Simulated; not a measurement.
Cell and atoms:

```
Ba
1.0
     4.28138    0.00000    0.00000
    -2.14069    3.70778    0.00000
     0.00000    0.00000    3.89269
Ba
1
Direct
  0.00000 0.00000 0.00000
```

Q: What does this file describe?

A: The element is barium. The lattice is primitive hexagonal and the space group P6/mmm (No. 191). It adopts the structure known as simple hexagonal. The cell holds one atom. Every Ba atom has eight Ba at 3.89 to 4.28 Å as neighbours. The bonds build a three-dimensional framework.

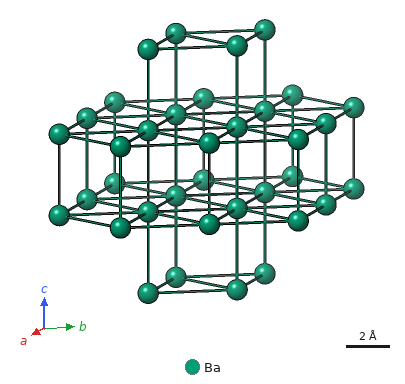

Shown here is a ball-and-stick view of the crystal, taken slightly off an axis. The frame is the conventional unit cell; atoms at its boundary are shown with their periodic copies. The first bonded neighbours in the surrounding cells are also shown. Colours: barium teal.

The structure comes from a structure as deposited in the Crystallography Open Database. Earlier steps of the study may have refined or changed the cell and positions. An electronic-structure calculation with the program was run on it.

Time and hardware: the r2SCAN single point behind this took 85 s on one thread (processor not recorded). Command: `dft run input.yaml --threads 1 --pin off --max-ram 2560MiB --backend cpu --events-out ev --progress --plain --runs-dir out`. The program was a development build.
